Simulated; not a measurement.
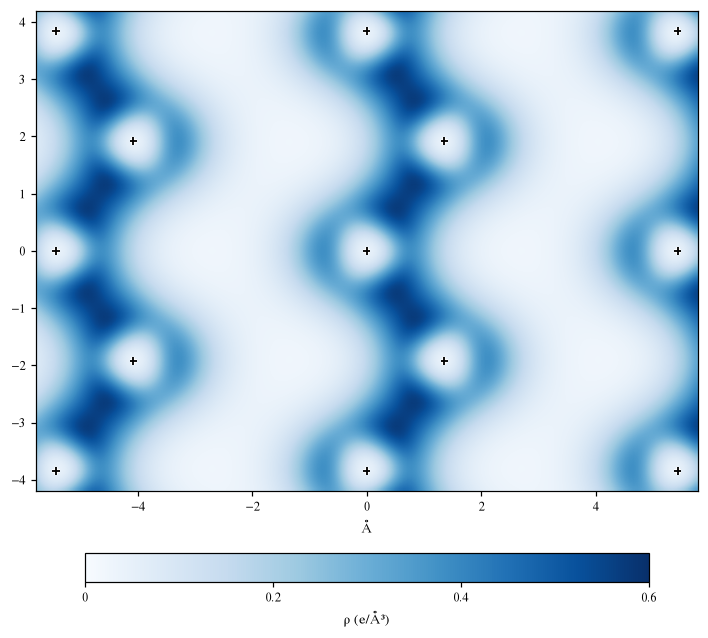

The valence pseudo-density on a plane through atoms (crosses mark nuclei in the plane).

All numbers below come from an electronic-structure code, DFT PBEsol, scalar-relativistic, plane waves, PAW.

Candidates:
A. LuHf7O16 (cell with a defect), a = 6.69 Å, b = 7.26 Å, c = 7.26 Å, α = 90.91°, β = 116.23°, γ = 116.23°. Spin-polarised.
B. Si, a = 5.43 Å, b = 5.43 Å, c = 5.43 Å, α = 90.00°, β = 90.00°, γ = 90.00°. Space group Fd-3m; a structure from a database of computed crystals, not necessarily the ambient phase.
C. AlSi7O16 (cell with a defect), a = 7.05 Å, b = 7.05 Å, c = 7.34 Å, α = 90.00°, β = 90.00°, γ = 90.00°. Spin-polarised.

Which candidate gave the map?

Candidate B: Si on the (110) plane of the conventional cell, which holds Si. Si–Si (2.35 Å): ρ is about 0.56 e/Å³ halfway.

Wall-clock times: PBEsol cell relaxation (2 atoms), 0.68 s; PBEsol relaxation (2 runs, 24 atoms), 12 s to 1.7 min each. They ran on 8 threads of Arm Neoverse V2. Each time covers all that its run computed. The hosts were shared with other jobs. The program was a development build.
